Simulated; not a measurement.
SiGe (space group F-43m, No. 216): coordinates from a relaxation with DFT PBE, scalar-relativistic, plane waves, PAW.

```
Si Ge
1.0
     5.59824    0.00000    0.00000
     0.00000    5.59824    0.00000
     0.00000    0.00000    5.59824
Si Ge
4 4
Direct
  0.00000 0.00000 0.00000
  0.00000 0.50000 0.50000
  0.50000 0.00000 0.50000
  0.50000 0.50000 0.00000
  0.25000 0.75000 0.25000
  0.25000 0.25000 0.75000
  0.75000 0.75000 0.75000
  0.75000 0.25000 0.25000
```

Bonds are taken as Ge–Si below 2.7 Å; no other contact counts. Atoms with one bond or none are removed and atoms with two bonds are replaced by edges, until no such atom is left.

What net does this leave?

The result is a uninodal 4-connected, three-periodic net: Si and Ge are 4-connected nodes. It is the dia net, known from diamond, zinc blende and cristobalite. It is a single net, without interpenetration.

```
     node  links  point symbol  coordination sequence
Si and Ge      4            6⁶          4 12 24 42 64
```

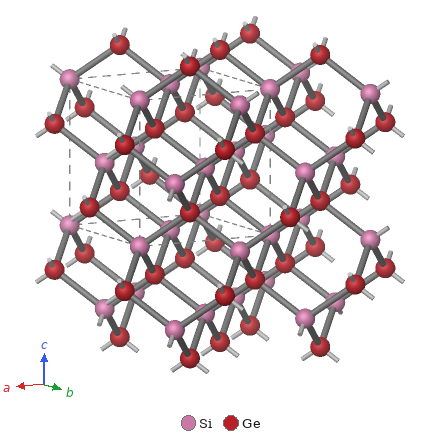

Nodes are coloured by element. Edges to nodes outside the piece are drawn as stubs.

The PBE cell relaxation behind this (8 atoms in its input) took 19 s of wall time on one thread of Intel Xeon Platinum 8488C (Sapphire Rapids), with a peak memory of 0.48 GiB. Command: `dft run input.yaml --threads 1 --pin off --max-ram 2560MiB --backend cpu --events-out ev --progress --plain --runs-dir out`. The host was shared, and the program was a development build.
